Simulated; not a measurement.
## Band-structure calculation of In₂O₃ (part 3 of 3)

The same run, continued: In₂O₃ (40 atoms in the cell); DFT PBE, spin-orbit coupling, plane waves, PAW; cutoff 420 eV, 4×4×4 k-mesh, Gaussian smearing of 0.02 eV. The structure derives from an entry of the Crystallography Open Database.

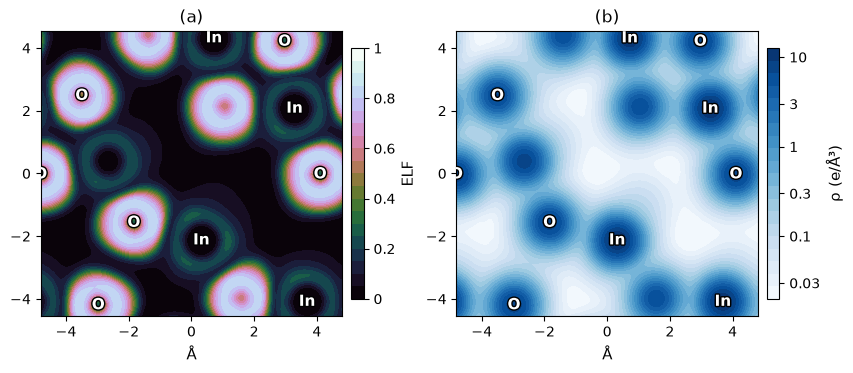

(a) electron localisation function; (b) valence electron density on the (010) plane of the calculation cell. The section cuts through In and O sites. In–O (2.16 Å): ρ at the midpoint is about 0.51 e/Å³; the ELF is about 0.15 at the midpoint. In–O (2.24 Å): ρ is about 0.44 e/Å³ halfway; the ELF is about 0.15 at the midpoint. In–O (2.25 Å): the density is about 0.43 e/Å³ at the midpoint; the ELF is about 0.15 at the midpoint. Away from the nuclei the density in this plane falls to 0.02 e/Å³ at its lowest. In a PAW calculation such maps are meaningful between the atoms, not at the nuclei.

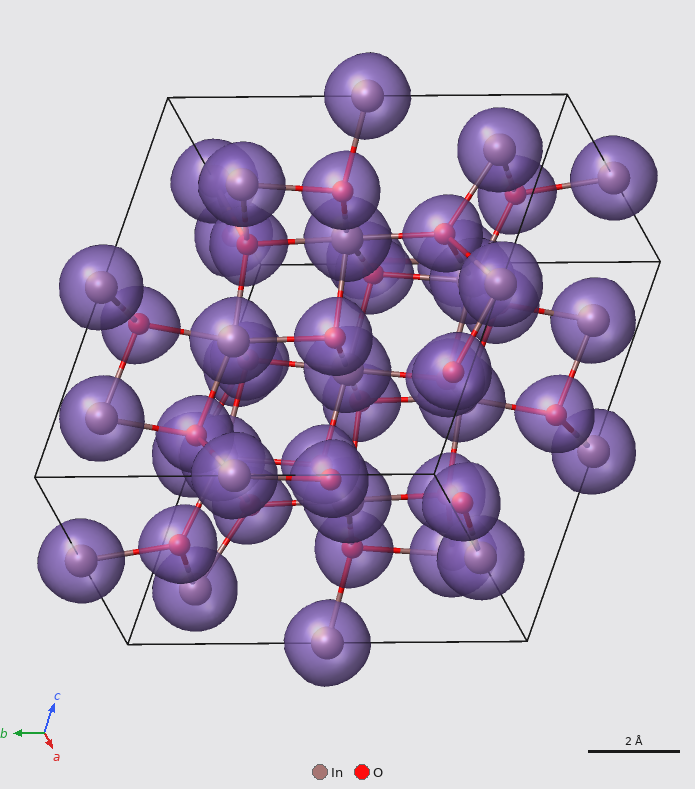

Isosurface of the valence pseudo-density at 0.6 e/Å³ (purple), seen at an oblique angle. Sticks mark near contacts. The outline is the calculation cell. At this value the density breaks into separate islands; it holds about 75 % of the electrons treated as valence (semicore included). It is pinched off along the In–O (2.16 Å), In–O (2.21 Å) and In–O (2.25 Å) contacts. On the grid the lowest density along these lines, outside the cores, is 0.51 e/Å³ (In–O, 2.16 Å), 0.46 e/Å³ (In–O, 2.21 Å) and 0.43 e/Å³ (In–O, 2.25 Å).

**Results in brief**

| quantity | value |
| --- | --- |
| outcome | converged |
| space group (tolerance 0.01 Å) | Ia-3 (206) |
| electrons treated | 352 |
| free energy | −103217.6378 eV |
| Fermi energy | 8.527 eV |
| gap on the k-point mesh | 0.93 eV |
| gap on the band path | 0.93 eV |
| net moment of the cell | 0.00 μB |
| integrated absolute moment | 0.00 μB |
| pressure | −0.07 GPa |
| largest force (length of the vector) | 0.004 eV/Å |
| hardware | 8 threads of Intel Xeon @ 2.70GHz, 189 GiB of memory available, shared host |
| wall time | 19 min (CPU time 2.4 h) |
| peak memory | 19 GiB |
